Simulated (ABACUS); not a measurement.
# Run report: SiC, geometry relaxation (part 2 of 2)

The same run, continued: SiC (F-43m, 2 atoms in the cell); Kohn-Sham DFT of a periodic cell, r2SCAN, SG15 ONCV 1.2 PBE, no spin polarisation (ABACUS 3.10.1); cutoff 1360.57 eV, 7×7×7 k-mesh, fermi-dirac of 0.05 eV. The structure derives from an entry of the Crystallography Open Database.

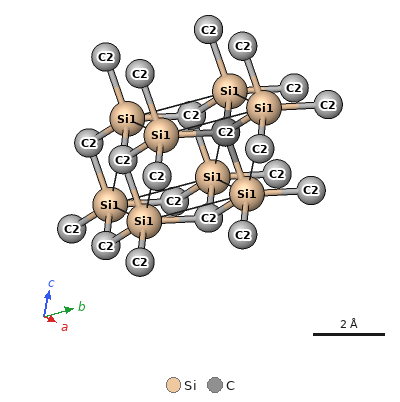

**Figure 1.** The geometry at step 1 of the log (ball-and-stick view of the cell of the calculation, seen slightly off an axis; neighbours outside the cell are drawn fainter; atoms are numbered from 1 in the order of the input).

### Output, continued
```
----------------------------------------------------------
 E_KohnSham     -19.2783921845       -262.2959819885
 E_KS(sigma->0) -19.2783921845       -262.2959819884
 E_Harris       -19.2783921902       -262.2959820657
 E_band         1.8380105387         25.0074163106
 E_one_elec     5.3941761956         73.3915322757
 E_Hartree      2.3329410112         31.7412908502
 E_xc           -6.0742876223        -82.6449229541
 E_Ewald        -20.9312217690       -284.7838821601
 E_entropy(-TS) -0.0000000000        -0.0000000002
 E_descf        0.0000000000         0.0000000000
 E_exx          0.0000000000         0.0000000000
 E_Fermi        0.7636979611         10.3906438215
----------------------------------------------------------

 charge density convergence is achieved
 final etot is -262.29598199 eV
 EFERMI = 10.390643821 eV

 STATE ENERGY(eV) AND OCCUPATIONS    NSPIN == 1
[... levels at 20 further k points ...]

 correction force for each atom along direction 1 is 0.0128733
 correction force for each atom along direction 2 is 0.0200535
 correction force for each atom along direction 3 is 0.0180507
------------------------------------------------------------------------------------------
 TOTAL-FORCE (eV/Angstrom)
------------------------------------------------------------------------------------------
                       Si1         0.0000000000         0.0000000000         0.0000000000
                        C1         0.0000000000         0.0000000000         0.0000000000
------------------------------------------------------------------------------------------

----------------------------------------------------------------
 TOTAL-STRESS (KBAR)
----------------------------------------------------------------
        58.8432986762        -0.0000000000         0.0000000000
         0.0000000000        58.8432986762        -0.0000000000
        -0.0000000000        -0.0000000000        58.8432986762
----------------------------------------------------------------
 TOTAL-PRESSURE: 58.843299 KBAR

 Largest gradient in force is 0.000000 eV/A.
 Threshold is 0.020000 eV/A.

 Largest gradient in stress is 58.843299 kbar.
 Threshold is 0.500000 kbar.

 Relaxation is not converged yet!
CARTESIAN COORDINATES ( UNIT =       5.823325889500 Bohr ).
    atom                   x                   y                   z     mag                  vx                  vy                  vz
tauc_Si1            0.0000000000        0.0000000000        0.0000000000  0.0000        0.0000000000        0.0000000000        0.0000000000
tauc_C1            1.0808115284        1.0808115284        1.0808115284  0.0000        0.0000000000        0.0000000000        0.0000000000

                          Volume (Bohr^3) = 147.747251
                             Volume (A^3) = 21.893858

 Lattice vectors: (Cartesian coordinate: in unit of a_0)
            -0.000000           +0.720541           +0.720541
            +0.720541           +0.000000           +0.720541
            +0.720541           +0.720541           +0.000000
 Reciprocal vectors: (Cartesian coordinate: in unit of 2 pi/a_0)
            -0.693923           +0.693923           +0.693923
            +0.693923           -0.693923           +0.693923
            +0.693923           +0.693923           -0.693923

 -------------------------------------------
 STEP OF RELAXATION : 2
 -------------------------------------------

[... set-up of the moved cell ...]

 LCAO ALGORITHM --------------- ION=   2  ELEC=   1--------------------------------

 Density error is 0.009008526024
----------------------------------------------------------
     Energy           Rydberg                 eV
----------------------------------------------------------
 E_KohnSham     -19.2780378060       -262.2911604205
 E_Harris       -19.3624039788       -263.4390210900
 E_Fermi        0.7146824641         9.7237537730
----------------------------------------------------------

[... 6 further cycles ...]
 LCAO ALGORITHM --------------- ION=   2  ELEC=   8--------------------------------

 Density error is 0.000000007994
----------------------------------------------------------
     Energy           Rydberg                 eV
----------------------------------------------------------
 E_KohnSham     -19.2782481475       -262.2940222641
 E_KS(sigma->0) -19.2782481475       -262.2940222641
 E_Harris       -19.2782481825       -262.2940227397
 E_band         1.5175734321         20.6476458102
 E_one_elec     4.8837812718         66.4472530815
 E_Hartree      2.3732563581         32.2898092851
 E_xc           -5.9943193879        -81.5568993070
 E_Ewald        -20.5409663895       -279.4741853236
 E_entropy(-TS) -0.0000000000        -0.0000000002
 E_descf        0.0000000000         0.0000000000
 E_exx          0.0000000000         0.0000000000
 E_Fermi        0.7126340557         9.6958837468
----------------------------------------------------------

 charge density convergence is achieved
 final etot is -262.29402226415 eV
 EFERMI = 9.69588374683 eV

 STATE ENERGY(eV) AND OCCUPATIONS    NSPIN == 1
[... levels at 20 further k points ...]

 correction force for each atom along direction 1 is 0.009813
 correction force for each atom along direction 2 is 0.019059
 correction force for each atom along direction 3 is 0.016607
------------------------------------------------------------------------------------------
 TOTAL-FORCE (eV/Angstrom)
------------------------------------------------------------------------------------------
                       Si1         0.0000000000         0.0000000000         0.0000000000
                        C1         0.0000000000         0.0000000000         0.0000000000
------------------------------------------------------------------------------------------

----------------------------------------------------------------
 TOTAL-STRESS (KBAR)
----------------------------------------------------------------
       -58.8805364710        -0.0000000000        -0.0000000000
         0.0000000000       -58.8805364710        -0.0000000000
        -0.0000000000        -0.0000000000       -58.8805364710
----------------------------------------------------------------
 TOTAL-PRESSURE: -58.880536 KBAR

 Largest gradient in force is 0.000000 eV/A.
 Threshold is 0.020000 eV/A.

 Largest gradient in stress is 58.880536 kbar.
 Threshold is 0.500000 kbar.

 Relaxation is not converged yet!
CARTESIAN COORDINATES ( UNIT =       5.823325889500 Bohr ).
    atom                   x                   y                   z     mag                  vx                  vy                  vz
tauc_Si1            0.0000000000        0.0000000000        0.0000000000  0.0000        0.0000000000        0.0000000000        0.0000000000
tauc_C1            1.0702159722        1.0702159722        1.0702159722  0.0000        0.0000000000        0.0000000000        0.0000000000

                          Volume (Bohr^3) = 143.444463
                             Volume (A^3) = 21.256251

 Lattice vectors: (Cartesian coordinate: in unit of a_0)
            -0.000000           +0.713477           +0.713477
            +0.713477           +0.000000           +0.713477
            +0.713477           +0.713477           +0.000000
 Reciprocal vectors: (Cartesian coordinate: in unit of 2 pi/a_0)
            -0.700793           +0.700793           +0.700793
            +0.700793           -0.700793           +0.700793
            +0.700793           +0.700793           -0.700793

 -------------------------------------------
 STEP OF RELAXATION : 3
 -------------------------------------------

[... set-up of the moved cell ...]

 LCAO ALGORITHM --------------- ION=   3  ELEC=   1--------------------------------

 Density error is 0.014541519679
----------------------------------------------------------
     Energy           Rydberg                 eV
----------------------------------------------------------
 E_KohnSham     -19.2787636449       -262.3010359659
 E_Harris       -19.1851109350       -261.0268254776
 E_Fermi        0.7318430944         9.9572361264
----------------------------------------------------------

[... 6 further cycles ...]
 LCAO ALGORITHM --------------- ION=   3  ELEC=   8--------------------------------

 Density error is 0.000000011254
----------------------------------------------------------
     Energy           Rydberg                 eV
----------------------------------------------------------
 E_KohnSham     -19.2791340868       -262.3060760863
 E_KS(sigma->0) -19.2791340868       -262.3060760862
 E_Harris       -19.2791340733       -262.3060759029
 E_band         1.6835503895         22.9058781671
 E_one_elec     5.1490705039         70.0566982569
 E_Hartree      2.3520200669         32.0008747200
 E_xc           -6.0358946768        -82.1225601318
 E_Ewald        -20.7443299808       -282.2410889313
 E_entropy(-TS) -0.0000000000        -0.0000000002
 E_descf        0.0000000000         0.0000000000
 E_exx          0.0000000000         0.0000000000
 E_Fermi        0.7372837842         10.0312605081
----------------------------------------------------------

 charge density convergence is achieved
 final etot is -262.30607608631 eV
 EFERMI = 10.03126050807 eV

 STATE ENERGY(eV) AND OCCUPATIONS    NSPIN == 1
 1/20 kpoint (Cartesian) = 0.00000 0.00000 0.00000 (603 pws)
       1      -7.031336       0.005831
       2       9.079832       0.005831
       3       9.079832       0.005831
       4       9.079832       0.005831
       5      16.038827       0.000000
       6      16.609491       0.000000
       7      16.609491       0.000000
       8      16.609491       0.000000

 2/20 kpoint (Cartesian) = 0.10011 0.10011 0.10011 (588 pws)
       1      -6.638258       0.046647
       2       7.100358       0.046647
       3       8.814865       0.046647
       4       8.814865       0.046647
       5      15.933943       0.000000
       6      17.082811       0.000000
       7      17.082811       0.000000
       8      17.821773       0.000000

 3/20 kpoint (Cartesian) = 0.20023 0.20023 0.20023 (590 pws)
       1      -5.496081       0.046647
       2       3.696564       0.046647
       3       8.320666       0.046647
       4       8.320666       0.046647
       5      15.169531       0.000000
       6      17.250532       0.000000
       7      17.250532       0.000000
       8      19.977887       0.000000

 4/20 kpoint (Cartesian) = 0.30034 0.30034 0.30034 (590 pws)
       1      -3.932752       0.046647
       2       0.819871       0.046647
       3       7.986055       0.046647
       4       7.986055       0.046647
       5      14.713137       0.000000
       6      16.747146       0.000000
       7      16.747146       0.000000
       8      20.898065       0.000000

 5/20 kpoint (Cartesian) = 0.00000 0.00000 0.20023 (596 pws)
       1      -6.504761       0.034985
       2       7.567575       0.034985
       3       8.161161       0.034985
       4       8.161161       0.034985
       5      15.316643       0.000000
       6      17.218766       0.000000
       7      18.059299       0.000000
       8      18.059299       0.000000

 6/20 kpoint (Cartesian) = 0.10011 0.30034 0.10011 (590 pws)
       1      -5.605832       0.139942
       2       4.884319       0.139942
       3       7.534983       0.139942
       4       7.688670       0.139942
       5      14.822142       0.000000
       6      17.342735       0.000000
       7      18.360934       0.000000
       8      18.884860       0.000000

[... levels at 14 further k points ...]

 correction force for each atom along direction 1 is 0.011386
 correction force for each atom along direction 2 is 0.019590
 correction force for each atom along direction 3 is 0.017371
------------------------------------------------------------------------------------------
 TOTAL-FORCE (eV/Angstrom)
------------------------------------------------------------------------------------------
                       Si1         0.0000000000         0.0000000000         0.0000000000
                        C1         0.0000000000         0.0000000000         0.0000000000
------------------------------------------------------------------------------------------

----------------------------------------------------------------
 TOTAL-STRESS (KBAR)
----------------------------------------------------------------
        -0.3235445824         0.0000000000         0.0000000000
        -0.0000000000        -0.3235445824         0.0000000000
         0.0000000000         0.0000000000        -0.3235445824
----------------------------------------------------------------
 TOTAL-PRESSURE: -0.323545 KBAR

 Largest gradient in force is 0.000000 eV/A.
 Threshold is 0.020000 eV/A.

 Largest gradient in stress is 0.323545 kbar.
 Threshold is 0.500000 kbar.

 Relaxation is converged!

 --------------------------------------------
 !FINAL_ETOT_IS -262.3060760863082805 eV
 --------------------------------------------
```

### File mulliken.txt
```
 2
CALCULATE THE MULLIkEN ANALYSIS FOR EACH ATOM
 Total charge:	8
Decomposed Mulliken populations
0                             Zeta of Si              Spin 1
s                                      0              1.3977
s                                      1             -0.0467
SUM OVER M+Zeta                                       1.3510

pz                                     0              0.5651
px                                     0              0.5217
py                                     0              0.6145
SUM OVER M                                            1.7013
pz                                     1             -0.0704
px                                     1             -0.0057
py                                     1             -0.0344
SUM OVER M                                           -0.1105
SUM OVER M+Zeta                                       1.5908

dz^2                                   0              0.1374
dxz                                    0              0.1882
dyz                                    0              0.1802
dx^2-y^2                               0              0.0823
dxy                                    0              0.2284
SUM OVER M                                            0.8165
SUM OVER M+Zeta                                       0.8165

SUM OVER M+Zeta+L                                     3.7584

Total Charge on atom:                 Si              3.7584


1                              Zeta of C              Spin 1
s                                      0              1.4976
s                                      1              0.0111
SUM OVER M+Zeta                                       1.5087

pz                                     0              0.9136
px                                     0              0.8940
py                                     0              0.9322
SUM OVER M                                            2.7397
pz                                     1             -0.0442
px                                     1             -0.0353
py                                     1             -0.0081
SUM OVER M                                           -0.0875
SUM OVER M+Zeta                                       2.6522

dz^2                                   0              0.0164
dxz                                    0              0.0130
dyz                                    0              0.0172
dx^2-y^2                               0              0.0109
dxy                                    0              0.0231
SUM OVER M                                            0.0807
SUM OVER M+Zeta                                       0.0807

SUM OVER M+Zeta+L                                     4.2416

Total Charge on atom:                  C              4.2416
```

### Trajectory as extended XYZ (Å, eV, eV/Å), 3 frames, from step=0 to step=2
```
2
Lattice="0.0000 2.1790 2.1790 2.1790 0.0000 2.1790 2.1790 2.1790 0.0000" Properties=species:S:1:pos:R:3:forces:R:3 step=0 energy=-262.29598 pressure_GPa=5.88
Si    0.0000    0.0000    0.0000    0.0000   0.0000   0.0000
C     3.2685    3.2685    3.2685    0.0000   0.0000   0.0000
2
Lattice="-0.0000 2.2204 2.2204 2.2204 0.0000 2.2204 2.2204 2.2204 0.0000" Properties=species:S:1:pos:R:3:forces:R:3 step=1 energy=-262.29402 pressure_GPa=-5.89
Si    0.0000    0.0000    0.0000    0.0000   0.0000   0.0000
C     3.3306    3.3306    3.3306    0.0000   0.0000   0.0000
2
Lattice="-0.0000 2.1986 2.1986 2.1986 0.0000 2.1986 2.1986 2.1986 0.0000" Properties=species:S:1:pos:R:3:forces:R:3 step=2 energy=-262.30608 pressure_GPa=-0.03
Si    0.0000    0.0000    0.0000    0.0000   0.0000   0.0000
C     3.2979    3.2979    3.2979    0.0000   0.0000   0.0000
```

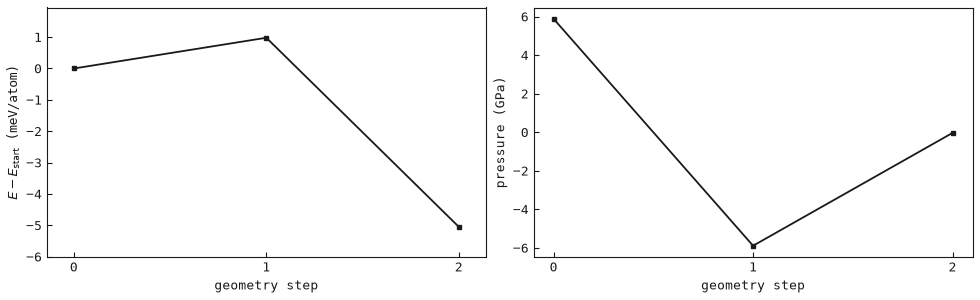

**Figure 2.** Progress of the relaxation, step by step (steps are counted from 0).

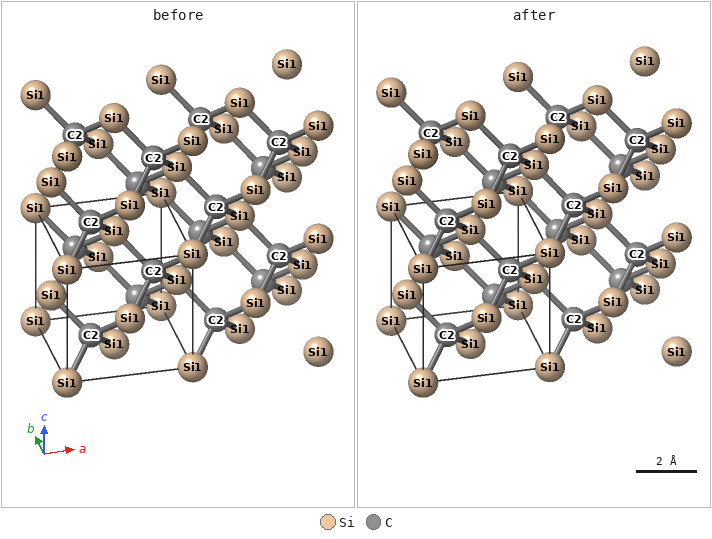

**Figure 3.** Before (left) and after (right) the relaxation, at one scale (ball-and-stick view of the cell 4 times as large as that of the calculation, set on its symmetry axes, repeated 2 × 1 × 2, seen at an oblique angle). No atom moves by more than 0.005 Å relative to the cell. The volume changes by +2.7 %, with a = b = c 4.358 → 4.397 Å (+0.9 %). Among the contacts that change: Si1–C2 1.887 → 1.904 Å. The space group stays F-43m (No. 216). The energy falls by 5.0 meV per atom in 2 geometry steps. All forces vanish by symmetry, so only the cell relaxes. Pressure: 5.88 GPa at the start and −0.03 GPa at the end. (Atoms are counted from 1 in the order of the input.)

The run was set up as follows.

### The input
```
INPUT_PARAMETERS
suffix              SiC
calculation         cell-relax
basis_type          lcao
pseudo_dir          ./
orbital_dir         ./
symmetry            1
dft_functional      MGGA_X_R2SCAN+MGGA_C_R2SCAN
ecutwfc             100
pseudo_rcut         10
nspin               1
nbands              8
ks_solver           genelpa
smearing_method     fd
smearing_sigma      0.00367493
scf_thr             1e-07
scf_nmax            100
mixing_type         broyden
mixing_beta         0.7
cal_force           1
cal_stress          1
mixing_tau          1
out_mul             1
relax_nmax          60
force_thr_ev        0.02
relax_method        cg
out_stru            1
stress_thr          0.5
```

### File STRU
```
ATOMIC_SPECIES
Si 28.0850 Si_ONCV_PBE-1.2.upf
C 12.0110 C_ONCV_PBE-1.2.upf

NUMERICAL_ORBITAL
Si_confined-atom_7au_2s2p1d.orb
C_confined-atom_6au_2s2p1d.orb

LATTICE_CONSTANT
5.8233258895

LATTICE_VECTORS
0.0000000000 0.7071067812 0.7071067812
0.7071067812 0.0000000000 0.7071067812
0.7071067812 0.7071067812 0.0000000000

ATOMIC_POSITIONS
Cartesian

Si
0.0
1
0.0000000000 0.0000000000 0.0000000000 1 1 1

C
0.0
1
1.0606601718 1.0606601718 1.0606601718 1 1 1
```

### File KPT
```
K_POINTS
0
Gamma
7 7 7 0 0 0
```

Launch command:
```bash
OMP_NUM_THREADS=1 mpirun -np 4 abacus > log
```

### Key numbers

```json
{"quantity": "outcome", "value": "converged"}
{"quantity": "space group (tolerance 0.01 Å)", "value": "F-43m (216)"}
{"quantity": "electrons treated", "value": "8"}
{"quantity": "free energy", "value": "−262.3061 eV"}
{"quantity": "Fermi energy", "value": "10.031 eV"}
{"quantity": "pressure", "value": "−0.03 GPa"}
{"quantity": "final volume", "value": "21.26 Å³"}
{"quantity": "largest force (length of the vector) at the end", "value": "under 0.001 eV/Å"}
{"quantity": "final cell", "value": "a = 3.109 Å, b = 3.109 Å, c = 3.109 Å, α = 60.00°, β = 60.00°, γ = 60.00°"}
{"quantity": "hardware", "value": "4 threads of Intel Xeon (Granite Rapids), 16 GiB of memory available, shared host"}
```

### Notes

Points of doubt noted for this run: home made orbitals.
